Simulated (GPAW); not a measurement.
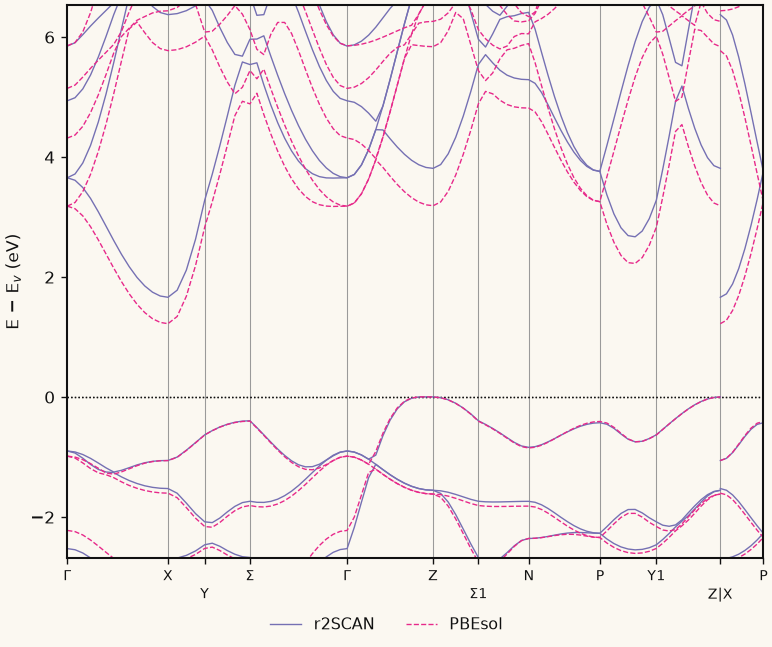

Band structures of CaC2, space group I4/mmm, 3 atoms in the primitive cell (a = 3.869 Å, c = 6.404 Å (tetragonal axes)), by two methods on the same cell. Each is counted from its own valence-band top.

> How do the methods compare?

r2SCAN gives a gap of 1.66 eV along the path and PBEsol gives a gap of 1.22 eV along the path. Over the top 3 filled bands the two differ by 0.06 eV on average.

Settings. r2SCAN: GPAW PAW data sets (gpaw-data 1.2.1), no spin polarisation, no spin-orbit coupling, 6×6×6 k mesh, 800 eV cutoff, Fermi-Dirac smearing of 0.05 eV (GPAW 26.7.0). PBEsol: PAW data sets generated in the run's folder for this functional, no spin polarisation, no spin-orbit coupling, 6×6×6 k mesh, 800 eV cutoff, Fermi-Dirac smearing of 0.05 eV (GPAW 26.7.0).

In reduced coordinates of the cell that was run, X is (0.5, −0.5, 0), Y is (0.5, −0.5, 0.182), Σ is (0.341, −0.341, 0.341), Z is (0.5, 0.5, −0.5), Σ1 is (0.659, 0.341, −0.341), N is (0.5, 0, 0), P is (0.75, −0.25, −0.25) and Y1 is (0.818, 0.182, −0.5). LDA, GGA and most meta-GGA functionals understate gaps. The cell comes from a database of computed structures, and whether it is the stable form of this composition wasn't checked. r2SCAN: the PAW data sets were made with another functional.

Wall times with 3 atoms in the input: PBEsol band structure, 94 s on one thread of Arm Neoverse V2; r2SCAN band structure, 3.2 min on one thread of Intel Xeon 6975P-C (Granite Rapids). This isn't a like-for-like benchmark. The hosts were shared with other jobs.
